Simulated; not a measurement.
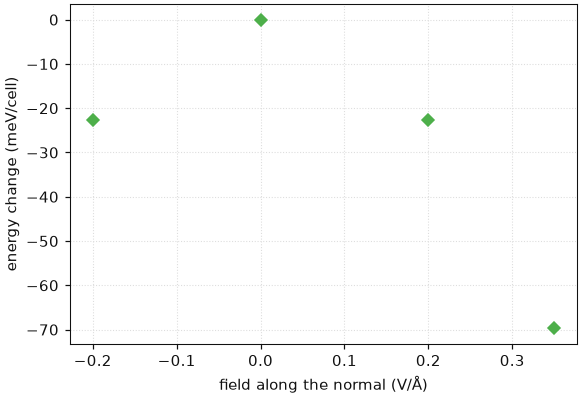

The figure shows the energy change against field along the normal for SiS₂ (a slab or sheet, periodic in two directions).

Structure:
```
CELL_PARAMETERS angstrom
5.87304 0.00000 0.00000
0.00000 7.61688 0.00000
0.00000 0.00000 32.14501
ATOMIC_POSITIONS crystal
S 0.18111 0.63699 0.45042
S 0.68111 0.86301 0.45042
S 0.20483 0.11361 0.45782
S 0.70483 0.38639 0.45782
Si 0.34321 0.86407 0.47595
Si 0.84321 0.63593 0.47595
Si 0.67344 0.36407 0.52405
Si 0.17344 0.13593 0.52405
S 0.81182 0.61361 0.54218
S 0.31182 0.88639 0.54218
S 0.83554 0.13699 0.54958
S 0.33554 0.36301 0.54958
```

Method: a free-standing sheet in an external electric field along +c, atoms held, the sheet is isolated along c, plane waves with PAW datasets, Γ-centred k mesh. Level: PBE with D3(BJ), no spin polarisation.

wave cutoff 420 eV; k mesh 4×4×1; occupations Gaussian; smearing width 0.02 eV; cell kind slab; boundary isolated.

The point at field along the normal 0.10 V/Å is left out of the plot. What does the calculation give there?

```
field along the normal (V/Å)  energy change (meV/cell)
                        0.10                     -5.69
```

Run times: 4 timed runs behind this (PBE+D3(BJ) single point; inputs of 12 atoms) took 43 to 47 s of wall time each, on 2 threads (processor not recorded). Launch command: `dft run input.yaml --threads 2 --pin off --max-ram 6144MiB --backend cpu --events-out ev --progress --plain --runs-dir out`. The program was a development build.
